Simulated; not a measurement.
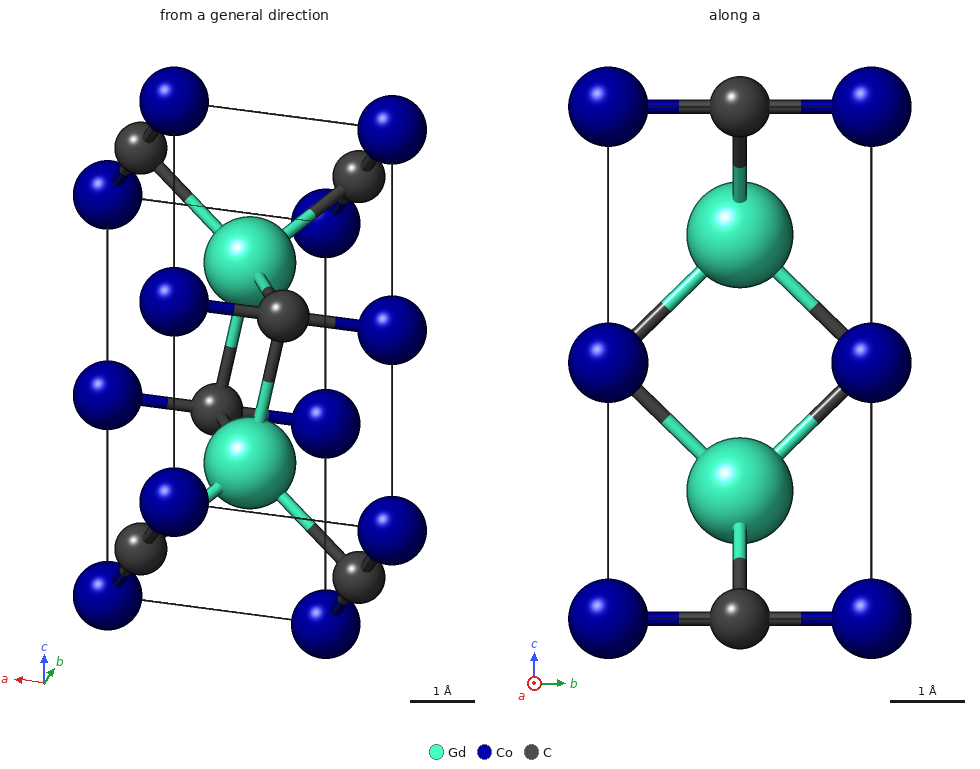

A ball-and-stick rendering, viewed from a general direction and along the a axis. The lines enclose the conventional unit cell; boundary atoms appear with their images.

The box has a = 3.58 Å, b = 3.58 Å, c = 6.98 Å, α = 90.00°, β = 90.00°, γ = 90.00°.

Bonds shown: C–Co up to 2.26 Å, C–Gd up to 3.15 Å (cut-off distances).

What composition does the cell have?

GdCoC. The cell holds 2 Gd, 2 Co, 2 C, counting shared atoms by their share.

What is the Hermann-Mauguin symbol of the space group?

P4_2/mmc (No. 131), with Gd on 2f, Co on 2a and C on 2c.

To which atoms is each Gd bonded?

Each Gd has four C in a distorted tetrahedral arrangement at about 2.5 Å.

In how many dimensions do the bonds extend?

The bonds build a three-dimensional framework.

Origin of the cell: a structure listed in the Materials Project. The structure drawn was relaxed with DFT PBEsol, scalar-relativistic, plane waves, PAW.

Time and hardware: the PBEsol cell relaxation behind this (6 atoms in its input) took 55 s of wall time on 8 threads of Arm Neoverse V2, with a peak memory of 0.9 GiB. The host was shared, and the program was a development build.
